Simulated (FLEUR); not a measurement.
# Energy of Nb along an even scaling of the cell

System: Nb (Im-3m, 1 atom in the cell).
Method: Kohn-Sham DFT of a periodic cell, r2SCAN, all-electron, no spin polarisation (FLEUR MaX-R8.1 (later development tree)).

The 5 runs differ only in the geometry, by an even scaling of the cell at fixed fractional positions. The structure derives from an entry of the Crystallography Open Database.

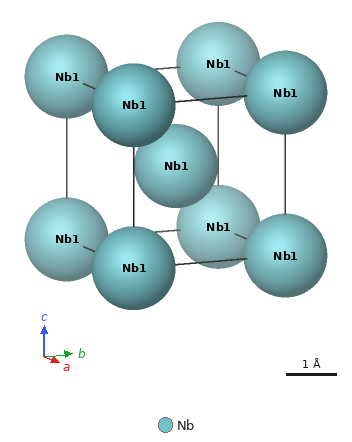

Figure 1. The structure of run 3 (spheres-only view of the cell 2 times as large as that of the calculation, set on its symmetry axes, seen slightly off an axis; atoms are numbered from 1 in the order of the input).

### Input of run 3
```
<?xml version="1.0" encoding="UTF-8" standalone="no"?>
<fleurInput fleurInputVersion="0.39">
   <comment>
      Nb                                                                                                  
   </comment>
   <calculationSetup>
      <cutoffs Kmax="4.1" Gmax="12.7" GmaxXC="12.7" numbands="0"/>
      <scfLoop itmax="80" minDistance="0.0001" maxIterBroyd="30" imix="Anderson" alpha="0.05" precondParam="0.0" spinf="2.0" sdNocoIR="T"/>
      <coreElectrons ctail="F" frcor="F" kcrel="0" coretail_lmax="0"/>
      <xcFunctional name="LibXC" relativisticCorrections="F">
         <LibXCName exchange="mgga_x_r2scan" correlation="mgga_c_r2scan"/>
         <AuxGGA exchange="117" correlation="130"/>
      </xcFunctional>
      <magnetism jspins="1"/>
      <soc l_soc="F" theta="0.0" phi="0.0" spav="F"/>
      <expertModes spex="0" secvar="F"/>
      <geometryOptimization l_f="F" forcealpha="1.0" forcemix="BFGS" epsdisp="0.00001" epsforce="0.00001"/>
      <ldaU l_linMix="F" mixParam="0.05" spinf="1.0"/>
   </calculationSetup>
   <cell>
      <bzIntegration valenceElectrons="13.0" mode="hist" fermiSmearingEnergy="0.00183747">
         <kPointListSelection listName="default-1"/>
         <!-- k-points included here -->
         <xi:include xmlns:xi="http://www.w3.org/2001/XInclude" href="kpts.xml"> </xi:include>
      </bzIntegration>
      <!-- symmetry operations included here -->
      <xi:include xmlns:xi="http://www.w3.org/2001/XInclude" href="sym.xml"> </xi:include>
      <bulkLattice scale="1.0000000000">
         <bravaisMatrix>
            <row-1>   -3.1444097850281700     3.1444097850281700     3.1444097850281700</row-1>
            <row-2>    3.1444097850281700    -3.1444097850281700     3.1444097850281700</row-2>
            <row-3>    3.1444097850281700     3.1444097850281700    -3.1444097850281700</row-3>
         </bravaisMatrix>
      </bulkLattice>
   </cell>
   <atomSpecies>
      <species name="Niobium (Nb)" element="Nb" atomicNumber="41">
         <mtSphere radius="2.47" gridPoints="833" logIncrement="0.015"/>
         <atomicCutoffs lmax="10" lnonsphr="10"/>
         <electronConfig flipSpins="F">
            <coreConfig>(1s1/2) (2s1/2) (2p1/2) (2p3/2) (3s1/2) (3p1/2) (3p3/2) (3d3/2) (3d5/2)</coreConfig>
            <valenceConfig>(4s1/2) (4p1/2) (4p3/2) (5s1/2) (4d3/2) (4d5/2)</valenceConfig>
            <stateOccupation state="(5s1/2)" spinUp="0.500000" spinDown="0.500000"/>
            <stateOccupation state="(4d3/2)" spinUp="0.800000" spinDown="0.800000"/>
            <stateOccupation state="(4d5/2)" spinUp="1.200000" spinDown="1.200000"/>
         </electronConfig>
         <energyParameters s="5" p="5" d="4" f="4"/>
         <lo type="SCLO" l="0" n="4" eDeriv="0"/>
         <lo type="SCLO" l="1" n="4" eDeriv="0"/>
         <lo type="SCLO" l="1" n="4" eDeriv="1"/>
         <lo type="SCLO" l="2" n="4" eDeriv="2"/>
         <lo type="SCLO" l="3" n="4" eDeriv="2"/>
      </species>
   </atomSpecies>
   <atomGroups>
      <atomGroup species="Niobium (Nb)">
         <relPos label="                   1">.0000000000 .0000000000 .0000000000</relPos>
         <force calculate="T" relaxXYZ="TTT"/>
      </atomGroup>
   </atomGroups>
   <output dos="F" band="F" slice="F">
      <checks vchk="F" cdinf="F"/>
      <bandDOS minEnergy="-.5*Htr" maxEnergy="0.5*Htr" sigma="0.015" storeEVData="T"/>
      <vacuumDOS vacdos="F" integ="F" star="F" nstars="0" locx1="0.0" locy1="0.0" locx2="0.0" locy2="0.0" nstm="0" tworkf="0.0"/>
      <unfoldingBand unfoldBand="F" supercellX="1" supercellY="1" supercellZ="1"/>
      <plotting iplot="0" polar="F">
         <plot TwoD="T" vec1="  1.0  0.0  0.0" vec2="  0.0  1.0  0.0" vec3="  0.0  0.0  1.0" zero="  0.0  0.0  0.0" file="plot"/>
      </plotting>
      <chargeDensitySlicing numkpt="0" minEigenval="0.0" maxEigenval="0.0" nnne="0" pallst="F"/>
      <specialOutput eonly="F"/>
      <moessbauerParams electricFieldGradient="T" isomerShift="T" coreHyperfine="T" valenceHyperfine="T"/>
      <magneticCircularDichroism mcd="F" energyLo="-10.0" energyUp="0.0"/>
   </output>
  <!-- We include the file relax.xml here to enable relaxations (see documentation) -->
  <xi:include xmlns:xi="http://www.w3.org/2001/XInclude" href="relax.xml"> <xi:fallback/> </xi:include>
</fleurInput>
```

Command:
```bash
inpgen -f crystal.txt -profile fastHighL; fleur_MPI
```

Run 4 has the same physical settings and fractional positions; its lattice vectors (Å) are:
```
  -1.685847    1.685847    1.685847
   1.685847   -1.685847    1.685847
   1.685847    1.685847   -1.685847
```

### Results, with one run withheld

| run | volume per atom (Å³) | free energy per atom, from the lowest run given (meV) |
| --- | --- | --- |
| 1 | 17.322 | 16.78 |
| 2 | 17.691 | 2.23 |
| 3 | 18.428 | 0.00 |
| 4 | 19.165 | ? |
| 5 | 19.534 | 53.36 |

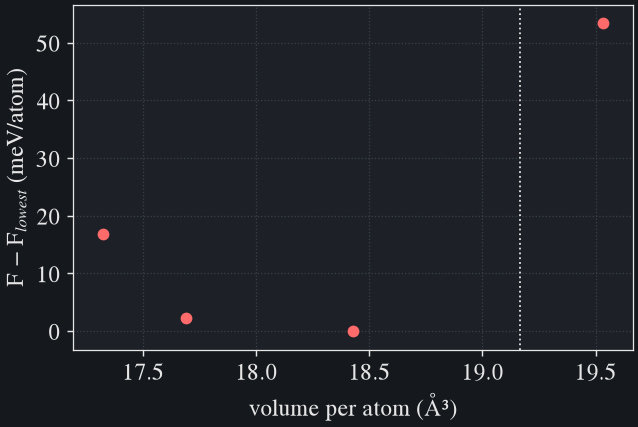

Figure 2. Free energy per atom of the runs given; the dotted line marks run 4.

What should run 4 give?

A quadratic polynomial in V^(−2/3) (the Birch–Murnaghan form), fitted to the 4 runs given, misses them by at most 0.14 meV per atom. With x = V^(−2/3) − 0.14447 Å⁻², it reads F = −2.8272 − 1323.5 x + 1.0892e+06 x² (meV per atom). At run 4 it gives 29.04 meV per atom, and the run itself gives 28.94. The fit has its minimum at 18.097 Å³ per atom, where V d²F/dV² gives 180 GPa: the bulk modulus at this level, since symmetry fixes the shape and the positions.

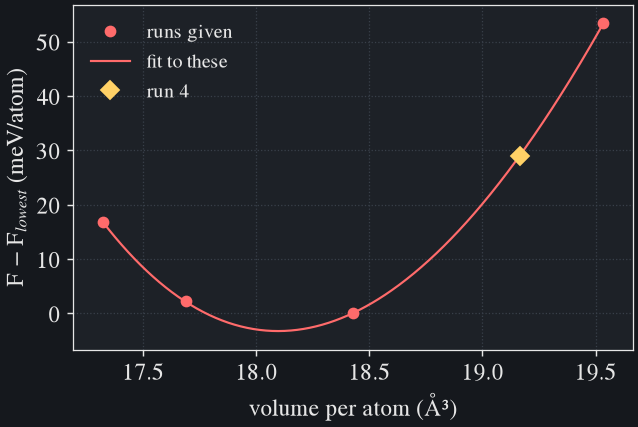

Figure 3. The fit and the withheld run.

### End of the output (run 4)
```
[...]
The functional 'Perdew, Burke & Ernzerhof' is a correlation functional, it belongs to the 'GGA' family and is defined in the reference(s):
[1] J. P. Perdew, K. Burke, and M. Ernzerhof.,  Phys. Rev. Lett. 77, 3865 (1996)
[2] J. P. Perdew, K. Burke, and M. Ernzerhof.,  Phys. Rev. Lett. 78, 1396 (1997)
 Using same functional for VXC and EXC

 Iteration:    11   Distance:       0.00109750 me/bohr^3
The functional 'Hammer, Hansen, and Norskov' is an exchange functional, it belongs to the 'GGA' family and is defined in the reference(s):
[1] B. Hammer, L. B. Hansen, and J. K. Nørskov.,  Phys. Rev. B 59, 7413 (1999)
The functional 'Perdew, Burke & Ernzerhof' is a correlation functional, it belongs to the 'GGA' family and is defined in the reference(s):
[1] J. P. Perdew, K. Burke, and M. Ernzerhof.,  Phys. Rev. Lett. 77, 3865 (1996)
[2] J. P. Perdew, K. Burke, and M. Ernzerhof.,  Phys. Rev. Lett. 78, 1396 (1997)
 Using same functional for VXC and EXC

 Iteration:    12   Distance:       0.00110246 me/bohr^3
The functional 'Hammer, Hansen, and Norskov' is an exchange functional, it belongs to the 'GGA' family and is defined in the reference(s):
[1] B. Hammer, L. B. Hansen, and J. K. Nørskov.,  Phys. Rev. B 59, 7413 (1999)
The functional 'Perdew, Burke & Ernzerhof' is a correlation functional, it belongs to the 'GGA' family and is defined in the reference(s):
[1] J. P. Perdew, K. Burke, and M. Ernzerhof.,  Phys. Rev. Lett. 77, 3865 (1996)
[2] J. P. Perdew, K. Burke, and M. Ernzerhof.,  Phys. Rev. Lett. 78, 1396 (1997)
 Using same functional for VXC and EXC

 Iteration:    13   Distance:       0.00014971 me/bohr^3
The functional 'Hammer, Hansen, and Norskov' is an exchange functional, it belongs to the 'GGA' family and is defined in the reference(s):
[1] B. Hammer, L. B. Hansen, and J. K. Nørskov.,  Phys. Rev. B 59, 7413 (1999)
The functional 'Perdew, Burke & Ernzerhof' is a correlation functional, it belongs to the 'GGA' family and is defined in the reference(s):
[1] J. P. Perdew, K. Burke, and M. Ernzerhof.,  Phys. Rev. Lett. 77, 3865 (1996)
[2] J. P. Perdew, K. Burke, and M. Ernzerhof.,  Phys. Rev. Lett. 78, 1396 (1997)
 Using same functional for VXC and EXC

 Iteration:    14   Distance:       0.00004476 me/bohr^3

 ********************************************************************
 Run finished successfully
 Stop message:
   all done
 ********************************************************************
```

Time and hardware: 5 timed runs behind this (r2SCAN equation of state) needed 14 to 20 s of wall time each (median 19 s), on one thread of Intel Xeon 6975P-C (Granite Rapids). The hosts were shared, so the times are rough.
